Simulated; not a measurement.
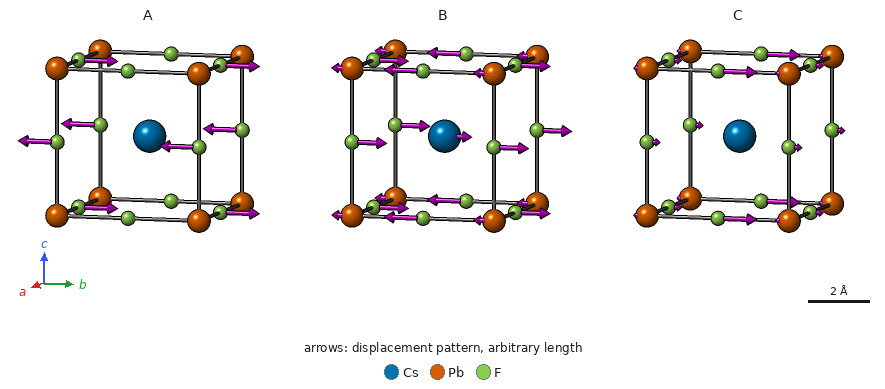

Three optical modes of crystalline CsPbF$_{3}$ at the zone centre, in no order (one member of each degenerate set). The purple arrows give the relative displacements of the atoms. The picture is a ball-and-stick view of the cell of the calculation, seen slightly off an axis. Only the shorter bonds are drawn.

Computed with DFT PBE, scalar-relativistic, plane waves, PAW. Settings: plane-wave cutoff 420 eV; k-point mesh 6 × 6 × 6; occupations gaussian; smearing width 0.05 eV; no spin polarisation.

Frequencies are those without the non-analytic (LO–TO) term.

### Order them from the lowest to the highest frequency (imaginary ones first).

A (47 cm⁻¹), B (67 cm⁻¹), C (141 cm⁻¹). A, T₂u: The Cs and Pb atoms stay at rest; all motion is along b; atoms of one kind move against one another, with no net shift of their sublattice. B, T₁u: All motion is along b; it mainly bends the Cs–F, F–Pb bonds; the kinetic energy is shared as F 48 %, Cs 26 %, Pb 26 %. C, T₁u: The Cs atoms hardly move; all motion is along b; it stretches short F–Pb bonds (2.45 Å); the kinetic energy is shared as F 83 %, Pb 17 %. Not drawn: 1 imaginary level (24i cm⁻¹), so the structure is unstable.

Timing: the PBE phonon run behind this needed 25 s of wall time on 2 threads of Arm Neoverse V1, with a peak memory of 0.49 GiB. Command: `dft run input.yaml --threads 2 --pin off --max-ram 5120MiB --backend cpu --events-out ev --progress --plain --runs-dir out`. The host was shared, and the program was a development build.
